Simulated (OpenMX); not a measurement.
**Energy of YCu along an even scaling of the cell**

System: YCu (Pm-3m, 2 atoms in the cell).
Method: Kohn-Sham DFT of a periodic cell, PBE, OpenMX 2013 PBE set, no spin polarisation (OpenMX 3.8.5).

The 7 runs differ only in the geometry, by an even scaling of the cell at fixed fractional positions. The structure derives from a Materials Project entry.

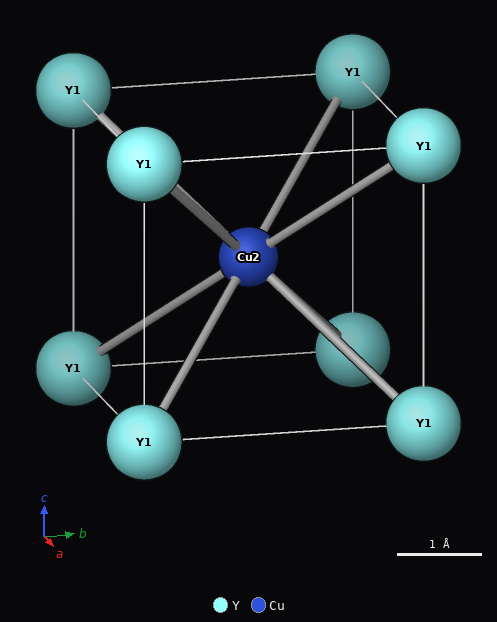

Figure 1. The structure of run 4 (ball-and-stick view of the cell of the calculation, seen slightly off an axis; atoms are numbered from 1 in the order of the input).

### Input of run 4
```
System.CurrrentDirectory             ./
System.Name                          YCu
DATA.PATH                            ./DFT_DATA13
level.of.stdout                      1
level.of.fileout                     1
Species.Number                       2
<Definition.of.Atomic.Species
  Y   Y8.0-s3p2d2            Y_PBE13
  Cu  Cu6.0H-s3p2d2          Cu_PBE13H
Definition.of.Atomic.Species>

Atoms.Number                         2
Atoms.SpeciesAndCoordinates.Unit     FRAC
<Atoms.SpeciesAndCoordinates
    1  Y     0.0000000000    0.0000000000    0.0000000000   5.500  5.500
    2  Cu    0.5000000000    0.5000000000    0.5000000000   9.500  9.500
Atoms.SpeciesAndCoordinates>

Atoms.UnitVectors.Unit               Ang
<Atoms.UnitVectors
     3.4581153900    0.0000000000    0.0000000000
     0.0000000000    3.4581153900    0.0000000000
     0.0000000000    0.0000000000    3.4581153900
Atoms.UnitVectors>

scf.XcType                           GGA-PBE
scf.SpinPolarization                 off
scf.ElectronicTemperature            580.226
scf.energycutoff                     500.0
scf.maxIter                          100
scf.EigenvalueSolver                 band
scf.Kgrid                            9 9 9
scf.Mixing.Type                      rmm-diisk
scf.Init.Mixing.Weight               0.05
scf.Min.Mixing.Weight                0.001
scf.Max.Mixing.Weight                0.3
scf.Mixing.History                   25
scf.Mixing.StartPulay                8
scf.criterion                        1.0e-8
scf.stress.tensor                    on
MD.Type                              nomd
```

Command:
```bash
openmx YCu.dat -nt 1 > YCu.std
```

Run 2 has the same physical settings and fractional positions; its lattice vectors (Å) are:
```
   3.411378    0.000000    0.000000
   0.000000    3.411378    0.000000
   0.000000    0.000000    3.411378
```

### Results, with one run withheld

```csv
run,volume per atom (Å³),"free energy per atom, from the lowest run given (meV)"
1,19.436,37.00
2,19.850,?
3,20.264,10.11
4,20.677,2.88
5,21.091,0.00
6,21.504,0.66
7,21.918,4.17
```

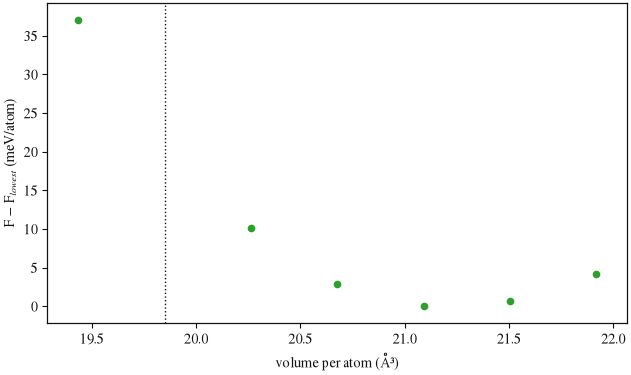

Figure 2. Free energy per atom of the runs given; the dotted line marks run 2.

Fit the runs given and predict run 2.

A cubic polynomial in V^(−2/3) (the Birch–Murnaghan form), fitted to the 6 runs given, misses them by at most 0.19 meV per atom. With x = V^(−2/3) − 0.13227 Å⁻², it reads F = 1.885 + 2220.7 x + 5.9286e+05 x² − 6.0176e+05 x³ (meV per atom). At run 2 it gives 21.15 meV per atom, and the run itself gives 21.19. The fit has its minimum at 21.236 Å³ per atom, where V d²F/dV² gives 68 GPa: the bulk modulus at this level, since symmetry fixes the shape and the positions.

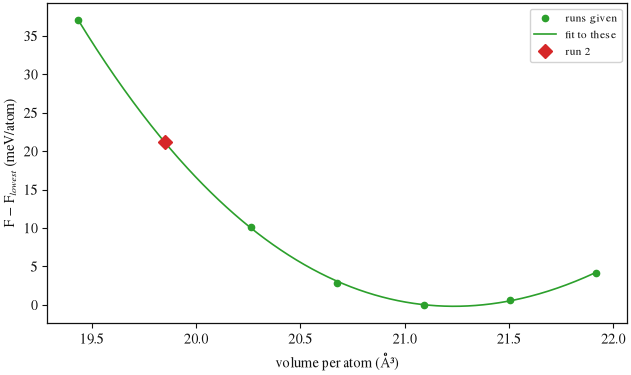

Figure 3. The fit and the withheld run.

### Some lines of the output (run 2)
```
[...]
  Cell_Volume =    267.908308501171 (Bohr^3)
        Total energy (Hartree) at MD = 1
   kloop=0
   kloop=1
   kloop=364
```

Notes: With a small basis of atomic orbitals these values can differ much from converged plane-wave results.

Cost: 7 timed runs behind this (PBE single point; inputs of 2 atoms) needed 81 s to 1.8 min of wall time each (median 91 s), on one thread of Arm Neoverse V2. The hosts were shared, so the times are rough.
